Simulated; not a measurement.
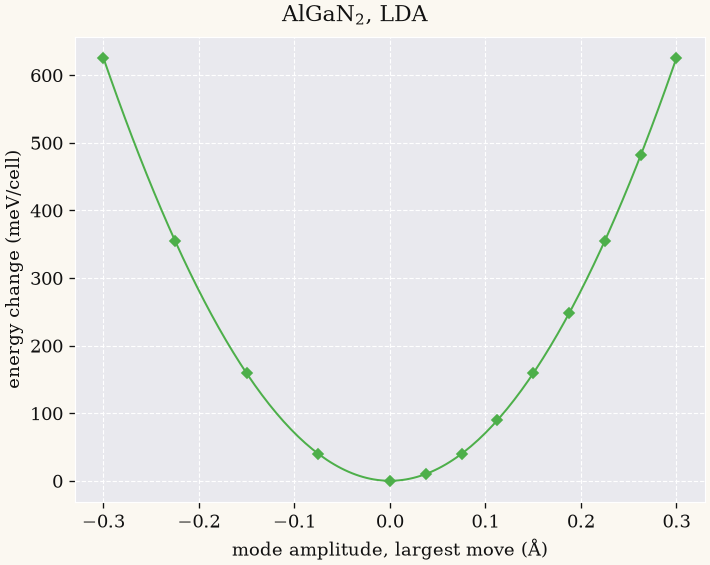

The picture above shows the energy change against mode amplitude for AlGaN₂, space group P-4m2 (No. 115).

The given structure:
```
CELL_PARAMETERS angstrom
3.11529 0.00000 0.00000
0.00000 3.11529 0.00000
0.00000 0.00000 4.38433
ATOMIC_POSITIONS crystal
Al 0.50000 0.50000 0.50000
Ga 0.00000 0.00000 0.00000
N 0.50000 0.00000 0.74005
N 0.00000 0.50000 0.25995
```

Displacement pattern for amplitude 1 (x, y, z for each atom, in the order of the cell):
| atom | x | y | z |
| --- | --- | --- | --- |
| Al1 | 0.71 | 0.71 | 0.00 |
| Ga2 | −0.38 | −0.38 | 0.00 |
| N3 | −0.08 | 0.61 | 0.00 |
| N4 | 0.61 | −0.08 | 0.00 |

Calculation: a normal mode of the cell frozen into a crystal at growing amplitude, by plane-wave density functional theory with PAW datasets, free energies less that of the undisturbed cell, pressure positive in compression; scalar-relativistic. Level: LDA, no spin polarisation.

- wave cutoff: 420 eV
- k mesh: 8×8×6
- occupations: Gaussian
- smearing width: 0.05 eV
- k shift: (0, 0, 0) (mesh steps)
- start: relaxed

The points at mode amplitude −0.225, −0.075, 0.15 and 0.3 follow from computed ones by symmetry.

From this curve and the settings, what does the calculation give for the force along the mode, pressure and gap on the k mesh at the same points?

The force along the mode falls from 4.09 eV/Å at mode amplitude −0.3000 Å to −4.09 eV/Å at 0.3000 Å, and changes sign near 0.000 Å. The pressure goes from −0.968 GPa at mode amplitude −0.3000 Å to −0.968 GPa at 0.3000 Å, not monotonically, with a high of −0.007 GPa at 0.0000 Å. The gap on the k mesh stays open and runs from 2.763 eV at mode amplitude −0.3000 Å to 2.763 eV at 0.3000 Å, with its largest value, 3.055 eV, at 0.0000 Å.

```
mode amplitude, largest move (Å)  force along the mode (eV/Å)  pressure (GPa)  gap on the k mesh (eV)
                         -0.3000                         4.09          -0.968                   2.763
                         -0.2250                         3.12          -0.572                   2.883
                         -0.1500                         2.11          -0.265                   2.976
                         -0.0750                         1.06          -0.072                   3.035
                          0.0000                         0.00          -0.007                   3.055
                          0.0375                        -0.53          -0.023                   3.050
                          0.0750                        -1.06          -0.072                   3.035
                          0.1125                        -1.59          -0.153                   3.010
                          0.1500                        -2.11          -0.265                   2.976
                          0.1875                        -2.62          -0.406                   2.933
                          0.2250                        -3.12          -0.572                   2.883
                          0.2625                        -3.61          -0.761                   2.826
                          0.3000                        -4.09          -0.968                   2.763
```

Timing: 9 of the runs behind this (LDA single point; inputs of 4 atoms) took 2.3 to 4.2 s of wall time each (median 2.4 s), on 1 to 2 threads of Intel Xeon Platinum 8375C (Ice Lake) or Intel Xeon Platinum 8488C (Sapphire Rapids). Launch command of the longest: `dft run input.yaml --threads 1 --pin off --max-ram 2560MiB --backend cpu --events-out ev --progress --plain --runs-dir out`. The hosts were shared, and the program was a development build.
